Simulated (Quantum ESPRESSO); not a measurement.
# Te2Mo (P2_1/m) in Quantum ESPRESSO: band structure with PBEsol

Aim: the band structure of Te2Mo with PBEsol.

Everything below comes from runs of Quantum ESPRESSO 7.5. Logs are shortened: lines on timing, memory, paths and dates and some standing lists are left out, and cuts for length are marked.

**1. The structure**

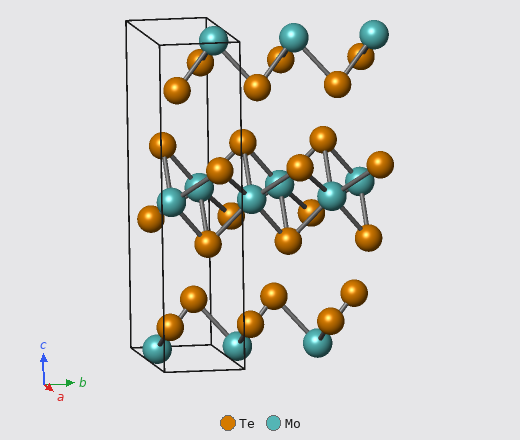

The structure, seen slightly off an axis (tellurium orange, molybdenum teal).

**2. Band structure, PBEsol**

The input, pw.in:

```
&CONTROL
  calculation = 'scf'
  prefix = 'pwscf'
  outdir = './tmp'
  pseudo_dir = './pseudo'
  tprnfor = .true.
  tstress = .true.
  disk_io = 'low'
/
&SYSTEM
  ibrav = 0
  nat = 12
  ntyp = 2
  ecutwfc = 45
  ecutrho = 360
  nbnd = 67
  occupations = 'smearing'
  smearing = 'fd'
  degauss = 0.00367493
/
&ELECTRONS
  conv_thr = 2.4d-09
  electron_maxstep = 120
  mixing_beta = 0.5
/
ATOMIC_SPECIES
Te   127.6000 te_pbesol_v1.uspp.F.UPF
Mo    95.9500 mo_pbesol_v1.uspp.F.UPF
CELL_PARAMETERS bohr
  11.9619663689    0.0000000000    0.0000000000
   0.0000000000    6.5554599263    0.0000000000
  -1.7891826959    0.0000000000   26.1304219245
ATOMIC_POSITIONS bohr
Te    10.2069467227    4.9165949447   15.7958400533
Te    -0.0341630497    1.6388649816   10.3345818711
Te     9.2783454838    1.6388649816   22.2474412265
Te     0.8944381892    4.9165949447    3.8829806980
Te     3.3165474667    4.9165949447   23.3997928333
Te     6.8562362063    1.6388649816    2.7306290911
Te     4.1414374347    1.6388649816   16.9429655758
Te     6.0313462383    4.9165949447    9.1874563486
Mo     7.9933951895    4.9165949447   25.9370568022
Mo     2.1793884835    1.6388649816    0.1933651222
Mo     7.2740821248    1.6388649816   12.8927501775
Mo     2.8987015482    4.9165949447   13.2376717469
K_POINTS automatic
4 8 2 0 0 0
```

The input, pp_density.in:

```
&INPUTPP
  prefix = 'pwscf'
  outdir = './tmp'
  filplot = 'density.dat'
  plot_num = 0
/
&PLOT
  nfile = 1
  filepp(1) = 'density.dat'
  iflag = 3
  output_format = 6
  fileout = 'density.cube'
/
```

The input, pp_potential.in:

```
&INPUTPP
  prefix = 'pwscf'
  outdir = './tmp'
  filplot = 'potential.dat'
  plot_num = 11
/
&PLOT
  nfile = 1
  filepp(1) = 'potential.dat'
  iflag = 3
  output_format = 6
  fileout = 'potential.cube'
/
```

The input, bands.in:

```
&CONTROL
  calculation = 'bands'
  prefix = 'pwscf'
  outdir = './tmp'
  pseudo_dir = './pseudo'
  disk_io = 'low'
  verbosity = 'high'
/
&SYSTEM
  ibrav = 0
  nat = 12
  ntyp = 2
  ecutwfc = 45
  ecutrho = 360
  nbnd = 67
  occupations = 'smearing'
  smearing = 'fd'
  degauss = 0.00367493
/
&ELECTRONS
  conv_thr = 1d-08
  electron_maxstep = 120
  mixing_beta = 0.5
  diago_full_acc = .true.
/
ATOMIC_SPECIES
Te   127.6000 te_pbesol_v1.uspp.F.UPF
Mo    95.9500 mo_pbesol_v1.uspp.F.UPF
CELL_PARAMETERS bohr
  11.9619663689    0.0000000000    0.0000000000
   0.0000000000    6.5554599263    0.0000000000
  -1.7891826959    0.0000000000   26.1304219245
ATOMIC_POSITIONS bohr
Te    10.2069467227    4.9165949447   15.7958400533
Te    -0.0341630497    1.6388649816   10.3345818711
Te     9.2783454838    1.6388649816   22.2474412265
Te     0.8944381892    4.9165949447    3.8829806980
Te     3.3165474667    4.9165949447   23.3997928333
Te     6.8562362063    1.6388649816    2.7306290911
Te     4.1414374347    1.6388649816   16.9429655758
Te     6.0313462383    4.9165949447    9.1874563486
Mo     7.9933951895    4.9165949447   25.9370568022
Mo     2.1793884835    1.6388649816    0.1933651222
Mo     7.2740821248    1.6388649816   12.8927501775
Mo     2.8987015482    4.9165949447   13.2376717469
K_POINTS crystal
60
 0.0000000000  0.0000000000  0.0000000000 1
 0.0000000000  0.0000000000  0.2500000000 1
 0.0000000000  0.0000000000  0.5000000000 1
-0.0973343590  0.0000000000  0.5145585555 1
-0.1946687181  0.0000000000  0.5291171109 1
-0.2920030771  0.0000000000  0.5436756664 1
-0.3893374361  0.0000000000  0.5582342219 1
-0.4866717952  0.0000000000  0.5727927773 1
-0.5000000000  0.0000000000  0.5000000000 1
-0.5000000000  0.0454545455  0.5000000000 1
-0.5000000000  0.0909090909  0.5000000000 1
-0.5000000000  0.1363636364  0.5000000000 1
-0.5000000000  0.1818181818  0.5000000000 1
-0.5000000000  0.2272727273  0.5000000000 1
-0.5000000000  0.2727272727  0.5000000000 1
-0.5000000000  0.3181818182  0.5000000000 1
-0.5000000000  0.3636363636  0.5000000000 1
-0.5000000000  0.4090909091  0.5000000000 1
-0.5000000000  0.4545454545  0.5000000000 1
-0.5000000000  0.5000000000  0.5000000000 1
-0.5133282048  0.5000000000  0.4272072227 1
-0.5066641024  0.5000000000  0.2136036113 1
-0.5000000000  0.5000000000  0.0000000000 1
-0.5000000000  0.4583333333  0.0000000000 1
-0.5000000000  0.4166666667  0.0000000000 1
-0.5000000000  0.3750000000  0.0000000000 1
-0.5000000000  0.3333333333  0.0000000000 1
-0.5000000000  0.2916666667  0.0000000000 1
-0.5000000000  0.2500000000  0.0000000000 1
-0.5000000000  0.2083333333  0.0000000000 1
-0.5000000000  0.1666666667  0.0000000000 1
-0.5000000000  0.1250000000  0.0000000000 1
-0.5000000000  0.0833333333  0.0000000000 1
-0.5000000000  0.0416666667  0.0000000000 1
-0.5000000000  0.0000000000  0.0000000000 1
-0.5066641024  0.0000000000  0.2136036113 1
-0.5133282048  0.0000000000  0.4272072227 1
-0.4866717952  0.5000000000  0.5727927773 1
-0.4055598293  0.5000000000  0.5606606478 1
-0.3244478635  0.5000000000  0.5485285182 1
-0.2433358976  0.5000000000  0.5363963887 1
-0.1622239317  0.5000000000  0.5242642591 1
-0.0811119659  0.5000000000  0.5121321296 1
 0.0000000000  0.5000000000  0.5000000000 1
 0.0000000000  0.5000000000  0.2500000000 1
 0.0000000000  0.5000000000  0.0000000000 1
 0.0000000000  0.0000000000  0.5000000000 1
 0.0000000000  0.0384615385  0.5000000000 1
 0.0000000000  0.0769230769  0.5000000000 1
 0.0000000000  0.1153846154  0.5000000000 1
 0.0000000000  0.1538461538  0.5000000000 1
 0.0000000000  0.1923076923  0.5000000000 1
 0.0000000000  0.2307692308  0.5000000000 1
 0.0000000000  0.2692307692  0.5000000000 1
 0.0000000000  0.3076923077  0.5000000000 1
 0.0000000000  0.3461538462  0.5000000000 1
 0.0000000000  0.3846153846  0.5000000000 1
 0.0000000000  0.4230769231  0.5000000000 1
 0.0000000000  0.4615384615  0.5000000000 1
 0.0000000000  0.5000000000  0.5000000000 1
```

Potentials or basis: GBRV 1.5 PBEsol.

Started as:

```console
> OMP_NUM_THREADS=1 mpirun -n 2 pw.x -nk 2 -in pw.in > pw.out
> OMP_NUM_THREADS=1 mpirun -n 1 pp.x -in pp_density.in > pp_density.out
> OMP_NUM_THREADS=1 mpirun -n 1 pp.x -in pp_potential.in > pp_potential.out
> OMP_NUM_THREADS=1 mpirun -n 2 pw.x -nk 2 -in bands.in > bands.out
```

pw.out:

```text
This program is part of the open-source Quantum ESPRESSO suite
     for quantum simulation of materials; please cite
[... 6 lines left out ...]
     using ibrav=0 with symmetry is DISCOURAGED, use correct ibrav instead

     K-points division:     npool     =       2
     Subspace diagonalization in iterative solution of the eigenvalue problem:
     a serial algorithm will be used

     G-vector sticks info
     --------------------
     sticks:   dense  smooth     PW     G-vecs:    dense   smooth      PW
     Sum        2251    1113    329               236341    83387   13337

     Using Slab Decomposition

     bravais-lattice index     =            0
     lattice parameter (alat)  =      11.9620  a.u.
     unit-cell volume          =    2049.0482 (a.u.)^3
     number of atoms/cell      =           12
     number of atomic types    =            2
     number of electrons       =       104.00
     number of Kohn-Sham states=           67
     kinetic-energy cutoff     =      45.0000  Ry
     charge density cutoff     =     360.0000  Ry
     scf convergence threshold =      2.4E-09
     mixing beta               =       0.5000
     number of iterations used =            8  plain     mixing
     Exchange-correlation= SLA  PW   PSX  PSC
                           (   1   4  10   8   0   0   0)

     celldm(1)=  11.961966  celldm(2)=   0.000000  celldm(3)=   0.000000
     celldm(4)=   0.000000  celldm(5)=   0.000000  celldm(6)=   0.000000

     crystal axes: (cart. coord. in units of alat)
               a(1) = (   1.000000   0.000000   0.000000 )
               a(2) = (   0.000000   0.548025   0.000000 )
               a(3) = (  -0.149573   0.000000   2.184459 )

     reciprocal axes: (cart. coord. in units 2 pi/alat)
               b(1) = (  1.000000 -0.000000  0.068471 )
               b(2) = (  0.000000  1.824733 -0.000000 )
               b(3) = (  0.000000  0.000000  0.457779 )

     PseudoPot. # 1 for Te read from file:
     te_pbesol_v1.uspp.F.UPF
     Pseudo is Ultrasoft + core correction, Zval =  6.0
     Generated by new atomic code, or converted to UPF format
     Using radial grid of  891 points,  5 beta functions with:
                l(1) =   0
                l(2) =   0
                l(3) =   1
                l(4) =   1
                l(5) =   2
     Q(r) pseudized with  6 coefficients,  rinner =    1.800   1.800   1.800
                                                       1.800   1.800

     PseudoPot. # 2 for Mo read from file:
     mo_pbesol_v1.uspp.F.UPF
     Pseudo is Ultrasoft + core correction, Zval = 14.0
     Generated by new atomic code, or converted to UPF format
     Using radial grid of  889 points,  6 beta functions with:
[... 273 lines left out ...]
     4.7849   4.7849   4.8225   4.8225   5.0278   5.0278   5.1814   5.1814
     5.9502   5.9502   6.0884   6.0884   6.9893   6.9893   7.0611   7.0611
     7.2540   7.2540   7.4012   7.4012   8.0344   8.0344   8.2820   8.2820
     8.4812   8.4812   8.5313   8.5313  10.9899  10.9899  11.1340  11.1340
    11.2211  11.2211  11.4050  11.4050  11.6661  11.6661  12.3021  12.3021
    13.4407  13.4408  13.5087

          k = 0.0000-0.9124-0.2289 ( 10436 PWs)   bands (ev):

   -51.0078 -51.0078 -50.9817 -50.9817 -25.3580 -25.3580 -25.3348 -25.3348
   -25.1633 -25.1633 -25.1366 -25.1366 -24.9728 -24.9728 -24.9440 -24.9440
    -1.1595  -1.1595  -0.9267  -0.9267  -0.8482  -0.8482  -0.7768  -0.7768
     4.7830   4.7830   4.8588   4.8588   4.9837   4.9837   5.1833   5.1833
     5.9360   5.9360   6.1449   6.1449   6.8750   6.8750   7.0061   7.0061
     7.2987   7.2987   7.4951   7.4951   8.1360   8.1360   8.2247   8.2247
     8.4526   8.4526   8.5324   8.5324  10.9704  10.9704  11.1312  11.1312
    11.2443  11.2443  11.4431  11.4431  11.5277  11.5277  12.2047  12.2047
    13.4217  13.4218  13.9019
[... 87 lines left out ...]
   -51.0196 -50.9978 -50.9937 -50.9714 -25.3486 -25.3435 -25.3251 -25.3207
   -25.1766 -25.1524 -25.1502 -25.1252 -25.0068 -24.9781 -24.9376 -24.9089
    -1.6462  -1.5997  -1.2060  -1.1287  -1.0298  -0.9642  -0.6247  -0.5816
     4.3977   4.4722   4.8882   4.9345   5.1803   5.2626   5.5160   5.6127
     6.0472   6.1059   6.4309   6.5309   6.6826   6.8064   6.8397   6.8874
     7.5353   7.6477   7.8210   7.9578   8.0770   8.1002   8.4177   8.4408
     8.5283   8.5626   8.8995   8.9592  10.6313  10.6804  11.0626  11.0735
    11.2283  11.3314  11.6006  11.6613  12.0882  12.2215  12.3227  12.3934
    12.9910  13.0546  13.3241

          k = 0.2500-0.9124 0.0171 ( 10468 PWs)   bands (ev):

   -51.0078 -51.0078 -50.9817 -50.9817 -25.3599 -25.3599 -25.3367 -25.3367
   -25.1629 -25.1629 -25.1361 -25.1361 -24.9712 -24.9712 -24.9425 -24.9425
    -1.1499  -1.1499  -0.9815  -0.9815  -0.8062  -0.8062  -0.7228  -0.7228
     4.2833   4.2833   4.3528   4.3528   5.0055   5.0055   5.1855   5.1855
     6.2513   6.2513   6.4915   6.4915   6.9940   6.9940   7.0954   7.0954
     7.4748   7.4748   7.6982   7.6982   8.0647   8.0647   8.2372   8.2372
     8.6232   8.6232   8.6891   8.6891  11.0022  11.0022  11.1314  11.1314
    11.4345  11.4345  11.5903  11.5903  11.8953  11.8953  12.2574  12.2574
    13.2143  13.2144  13.4672

          k = 0.2500-0.9124-0.2118 ( 10464 PWs)   bands (ev):

   -51.0078 -51.0078 -50.9817 -50.9817 -25.3599 -25.3599 -25.3367 -25.3367
   -25.1629 -25.1629 -25.1362 -25.1362 -24.9712 -24.9712 -24.9425 -24.9425
    -1.1473  -1.1473  -0.9908  -0.9908  -0.7869  -0.7869  -0.7355  -0.7355
     4.2549   4.2549   4.3848   4.3848   5.0422   5.0422   5.1421   5.1421
     6.2436   6.2436   6.5052   6.5052   7.0107   7.0107   7.0936   7.0936
     7.4362   7.4362   7.6282   7.6282   8.1271   8.1271   8.3075   8.3075
     8.6262   8.6262   8.6816   8.6816  11.0111  11.0111  11.0893  11.0893
    11.3907  11.3907  11.6154  11.6154  11.7436  11.7436  12.2850  12.2850
    13.2185  13.2187  13.6210
[... 87 lines left out ...]
   -51.0196 -50.9979 -50.9937 -50.9714 -25.3501 -25.3449 -25.3265 -25.3221
   -25.1763 -25.1518 -25.1499 -25.1246 -25.0047 -24.9761 -24.9374 -24.9087
    -1.3783  -1.3596  -1.3323  -1.2450  -1.1453  -1.0222  -0.6961  -0.6624
     4.3162   4.3840   4.7020   4.7786   4.9701   5.0689   5.4047   5.5385
     6.2037   6.3182   6.3185   6.5483   6.8975   6.9675   7.1725   7.2096
     7.7254   7.7636   7.9174   7.9995   8.0280   8.0764   8.2826   8.3822
     8.8378   8.9079   8.9256   8.9830  10.6645  10.6898  10.9684  11.0198
    11.2932  11.4002  11.8950  11.9030  11.9883  12.1002  12.6115  12.6827
    12.8952  13.0493  13.1313

          k =-0.5000-0.9124-0.0342 ( 10488 PWs)   bands (ev):

   -51.0078 -51.0078 -50.9817 -50.9817 -25.3618 -25.3618 -25.3386 -25.3386
   -25.1625 -25.1625 -25.1357 -25.1357 -24.9696 -24.9696 -24.9409 -24.9409
    -1.1289  -1.1289  -1.0361  -1.0361  -0.7449  -0.7449  -0.6980  -0.6980
     3.9862   3.9862   4.0428   4.0428   4.9862   4.9862   5.0851   5.0851
     6.3404   6.3404   6.5719   6.5719   7.3941   7.3941   7.4305   7.4305
     7.4969   7.4969   7.5797   7.5797   8.0861   8.0861   8.1909   8.1909
     8.9301   8.9301   9.0178   9.0178  10.9826  10.9826  11.0530  11.0530
    11.7184  11.7184  11.8498  11.8498  12.0835  12.0835  12.2823  12.2823
    13.2393  13.2395  13.3484

          k =-0.5000-0.9124-0.2631 ( 10476 PWs)   bands (ev):

   -51.0078 -51.0078 -50.9817 -50.9817 -25.3618 -25.3618 -25.3386 -25.3386
   -25.1625 -25.1625 -25.1357 -25.1357 -24.9696 -24.9696 -24.9409 -24.9409
    -1.1318  -1.1318  -1.0309  -1.0309  -0.7551  -0.7551  -0.6901  -0.6901
     3.9732   3.9732   4.0492   4.0492   4.9896   4.9896   5.1112   5.1112
     6.3125   6.3125   6.5518   6.5518   7.2885   7.2885   7.3642   7.3642
     7.6131   7.6131   7.6721   7.6721   8.1060   8.1060   8.1918   8.1918
     8.9356   8.9356   9.0201   9.0201  10.9933  10.9933  11.0196  11.0196
    11.6194  11.6194  11.7190  11.7190  12.1291  12.1291  12.2807  12.2807
    13.2517  13.2517  13.3983

     the Fermi energy is     9.9935 ev

!    total energy              =    -769.04728880 Ry
     estimated scf accuracy    <          1.9E-09 Ry
     smearing contrib. (-TS)   =      -0.00263855 Ry
     internal energy E=F+TS    =    -769.04465026 Ry

     The total energy is F=E-TS. E is the sum of the following terms:
     one-electron contribution =    -404.60995152 Ry
     hartree contribution      =     243.20511951 Ry
     xc contribution           =    -192.08240041 Ry
     ewald contribution        =    -415.55741784 Ry

     convergence has been achieved in  14 iterations

     Forces acting on atoms (cartesian axes, Ry/au):

     atom    1 type  1   force =     0.00209392    0.00000000   -0.00248278
     atom    2 type  1   force =    -0.00209392    0.00000000    0.00248278
     atom    3 type  1   force =    -0.00102752    0.00000000   -0.00161131
     atom    4 type  1   force =     0.00102752    0.00000000    0.00161131
     atom    5 type  1   force =     0.00182268    0.00000000    0.00394618
     atom    6 type  1   force =    -0.00182268    0.00000000   -0.00394618
     atom    7 type  1   force =    -0.00072767    0.00000000   -0.00003686
     atom    8 type  1   force =     0.00072767    0.00000000    0.00003686
     atom    9 type  2   force =     0.00595366   -0.00000000    0.00133561
     atom   10 type  2   force =    -0.00595366    0.00000000   -0.00133561
     atom   11 type  2   force =    -0.00943101    0.00000000    0.00156718
     atom   12 type  2   force =     0.00943101    0.00000000   -0.00156718

     Total force =     0.018014     Total SCF correction =     0.000074

     Computing stress (Cartesian axis) and pressure

          total   stress  (Ry/bohr**3)                   (kbar)     P=       -7.41
  -0.00004369   0.00000000   0.00000581           -6.43        0.00        0.85
   0.00000000  -0.00006145   0.00000000            0.00       -9.04        0.00
   0.00000581   0.00000000  -0.00004591            0.85        0.00       -6.75

=------------------------------------------------------------------------------=
   JOB DONE.
=------------------------------------------------------------------------------=
```

Run time: 13 min. Hardware: 2 MPI ranks of Arm Neoverse V2, shared host; peak memory 1.4 GiB.

What came out:

```
Free energy            : -10463.4214 eV
Pressure               : -0.7 GPa
Largest force          : 0.246 eV/Å
Band gap on the k mesh : none (metal or under the smearing width)
```

Forces in eV/Å, atoms in the order of the input:
```
Te   0.054  0.000 -0.064
Te  -0.054  0.000  0.064
Te  -0.026  0.000 -0.041
Te   0.026  0.000  0.041
Te   0.047  0.000  0.101
Te  -0.047  0.000 -0.101
Te  -0.019  0.000 -0.001
Te   0.019  0.000  0.001
Mo   0.153  0.000  0.034
Mo  -0.153  0.000 -0.034
Mo  -0.242  0.000  0.040
Mo   0.242  0.000 -0.040
```

Levels at the corners of the path, in eV from the Fermi level:
| point | band 48 | band 49 | band 50 | band 51 | band 52 | band 53 | band 54 | band 55 | band 56 | band 57 |
| --- | --- | --- | --- | --- | --- | --- | --- | --- | --- | --- |
| Γ | -0.47 | -0.43 | -0.11 | 0.08 | 0.12 | 0.43 | 0.68 | 0.92 | 1.02 | 1.06 |
| Y | -0.63 | -0.06 | -0.02 | -0.01 | -0.01 | 0.44 | 0.56 | 0.94 | 1.00 | 1.45 |
| H | -0.86 | -0.85 | -0.81 | -0.65 | -0.39 | -0.04 | 0.01 | 0.84 | 0.93 | 1.32 |
| C | -0.87 | -0.85 | -0.82 | -0.64 | -0.39 | -0.04 | 0.01 | 0.84 | 0.93 | 1.31 |
| E | -1.80 | -1.06 | -1.06 | -0.97 | -0.97 | 1.00 | 1.00 | 1.03 | 1.03 | 1.63 |
| M1 | -1.80 | -1.06 | -1.06 | -0.97 | -0.97 | 1.00 | 1.00 | 1.03 | 1.03 | 1.63 |
| A | -1.80 | -1.06 | -1.06 | -0.98 | -0.98 | 0.99 | 0.99 | 1.06 | 1.06 | 1.72 |
| X | -0.87 | -0.84 | -0.82 | -0.66 | -0.56 | -0.09 | -0.02 | 0.88 | 0.90 | 1.42 |
| H1 | -0.86 | -0.85 | -0.81 | -0.65 | -0.39 | -0.04 | 0.01 | 0.84 | 0.93 | 1.32 |
| M | -1.80 | -1.06 | -1.06 | -0.97 | -0.97 | 1.00 | 1.00 | 1.03 | 1.03 | 1.63 |
| D | -1.77 | -1.54 | -1.54 | -1.46 | -1.46 | 0.98 | 0.98 | 1.14 | 1.14 | 1.25 |
| Z | -1.71 | -1.51 | -1.51 | -1.46 | -1.46 | 1.00 | 1.00 | 1.14 | 1.14 | 1.23 |
| Y | -0.63 | -0.06 | -0.02 | -0.01 | -0.01 | 0.44 | 0.56 | 0.94 | 1.00 | 1.45 |
| D | -1.77 | -1.54 | -1.54 | -1.46 | -1.46 | 0.98 | 0.98 | 1.14 | 1.14 | 1.25 |

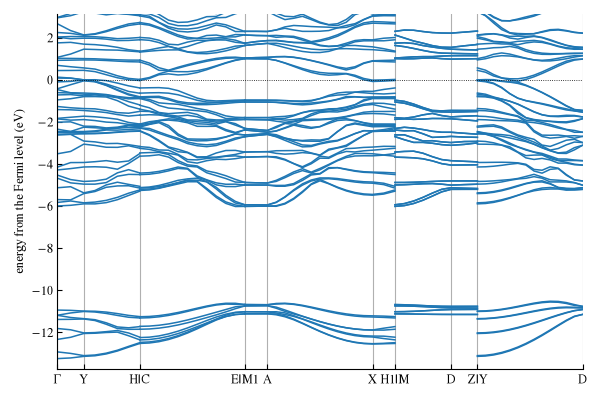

Bands along the path. Deeper bands lie below the picture.

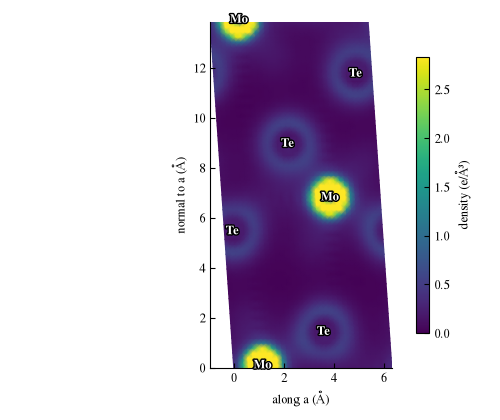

Electron density as the program wrote it (valence pseudo-density) in the ac plane at y = 0.250 (fractional), which holds Te and Mo.

Caveat: spin-orbit coupling is left out, which moves the levels of the heavy elements.
